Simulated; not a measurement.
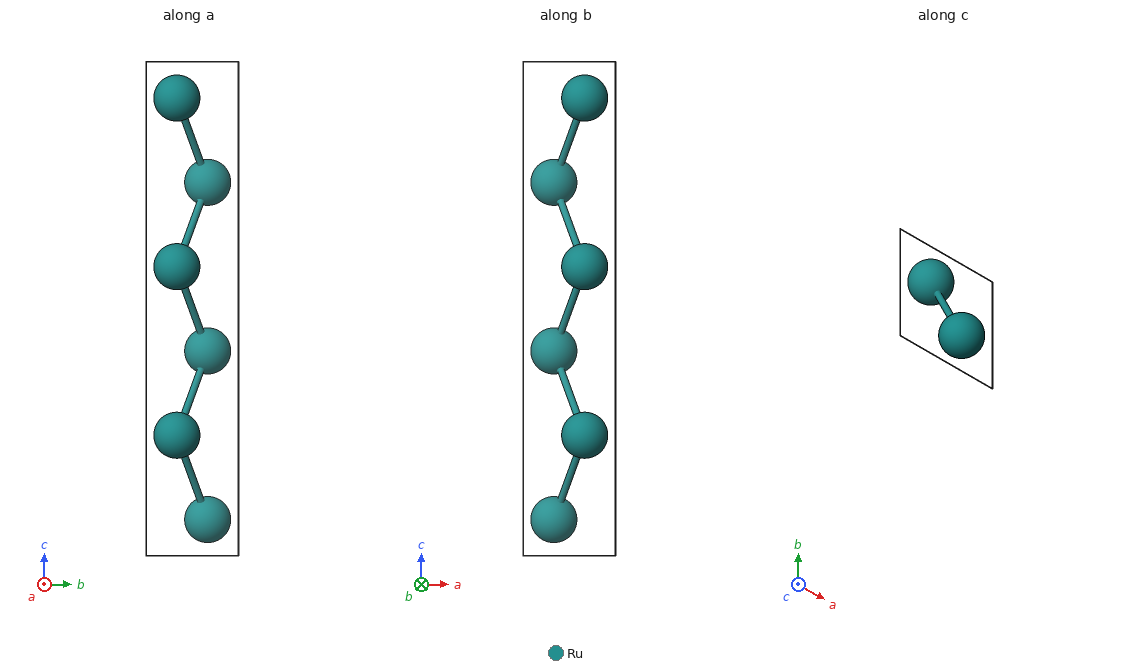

View along the a axis, along the b axis and along the c axis, drawn as a ball-and-stick model. The edges of the conventional unit cell are marked.

> How many atoms make up the cell?

6 (ruthenium), counting shared atoms by their share.

> To which lattice type does it belong?

Primitive hexagonal lattice; the crystal system is trigonal.

> Space group?

P-3m1 (No. 164), with Ru on 2d, Ru on 2d and Ru on 2d.

> How do the bonded atoms link up through the crystal?

The bonds build a three-dimensional framework.

It goes back to a structure as deposited in the Crystallography Open Database. The cell was then strained or its atoms displaced on purpose. It was the input of a calculation with the program.

At this level of theory the run's own cell isn't at rest (compressed, at 12 GPa and force components up to 4.0 eV/Å), so its distances can differ from those at equilibrium, the more so the softer the solid.

The PBE single point behind this (6 atoms in its input) took 17 s (wall time) on 2 threads of Intel Xeon Platinum 8488C (Sapphire Rapids), with a peak memory of 1.1 GiB. The host was shared, and the program was a development build.
